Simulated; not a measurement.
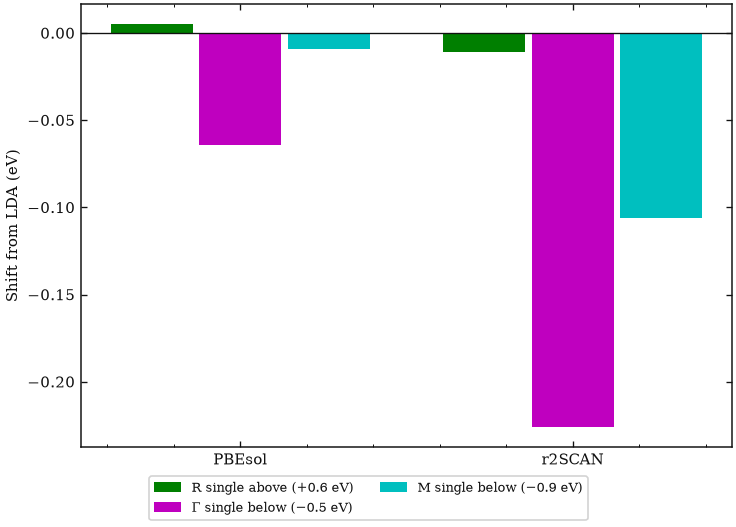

Levels near the Fermi level of TiNi, space group P-1 (No. 2), close to P2_1/m, 4 atoms in the cell (a = 2.80 Å, b = 4.17 Å, c = 4.67 Å, α = 90.11°, β = 95.55°, γ = 90.02°), a metal, by three methods on one cell, as shifts from LDA. Each level is counted from the Fermi level of its run and named by k point, degeneracy (spin aside) and side; the legend gives its LDA energy. In reduced coordinates of the cell that was run, R is (0.5, 0, −0.5) and M is (0, 0, −0.5). The cell is at −12 GPa in LDA.

**Which method departs most from LDA, and how?**

r2SCAN: it moves R single above by −0.01 eV, Γ single below by −0.23 eV and M single below by −0.11 eV. At these levels the other method stays within 0.06 eV of LDA.

```csv
method,R single above (eV),Γ single below (eV),M single below (eV)
LDA,0.61,−0.51,−0.88
PBEsol,0.62,−0.57,−0.89
r2SCAN,0.60,−0.74,−0.98
```

Settings. LDA: all-electron LAPW, 10×7×6 k mesh, Fermi-Dirac smearing of 0.05 eV. PBEsol: all-electron LAPW, 10×7×6 k mesh, Fermi-Dirac smearing of 0.05 eV. r2SCAN: all-electron LAPW, 10×7×6 k mesh, Fermi-Dirac smearing of 0.05 eV. No run carries moments or holds spin-orbit coupling.

The cell is a database's computed one. The Fermi levels are those of this mesh and smearing.

Wall-clock times with 4 atoms in the input: LDA band structure, 88 s; PBEsol band structure, 96 s; r2SCAN band structure, 2.8 min. They ran on 4 threads of Arm Neoverse V2. Launch command: `dft run input.yaml --threads 4 --pin off --max-ram 12288MiB --backend cpu --events-out ev --progress --plain --runs-dir out`. Each time covers all that its run computed. The hosts were shared, and the program was a development build.
